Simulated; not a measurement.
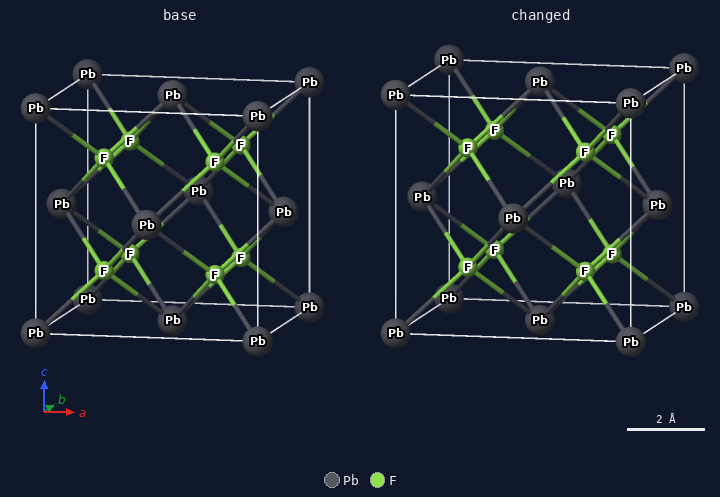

Left: a symmetric starting cell of PbF₂. Right: the same structure after one change, at the same scale. Style: ball-and-stick. Shown: the conventional cell (4 times the calculation's cell), slightly off an axis. Lengths and directions refer to the drawn axes.

All numbers below come from DFT PBE, scalar-relativistic, plane waves, PAW. Set-up: plane-wave cutoff 420 eV; k-point mesh 8 × 8 × 8; occupations gaussian; smearing width 0.02 eV; no spin polarisation.

### What was changed?

The cell is strained by +3.0 % along b and +6.0 % across it (volume +15.6 %), the atoms keeping their fractional coordinates. No relaxation follows. The starting cell wasn't computed here and needn't be at equilibrium, so the pressure needn't be due to the change alone.

### And its effect?

Near-neighbour distances before and after: F–Pb 2.572 → 2.700 Å. The space group (tolerance 0.01 Å) goes from Fm-3m (No. 225) to I4/mmm (No. 139). The pressure is −5.8 GPa (not all of it need come from the change, since the unchanged cell can be under pressure at this level too). The principal stresses (compression positive) are −4.8 GPa along b and −6.3 GPa across it. All forces vanish by symmetry.

The PBE single point behind this (3 atoms in its input) needed 1.9 s (wall time) on one thread (processor not recorded). Launch command: `dft run input.yaml --threads 1 --pin off --max-ram 1331MiB --backend cpu --events-out ev --progress --plain --runs-dir out`. The program was a development build.
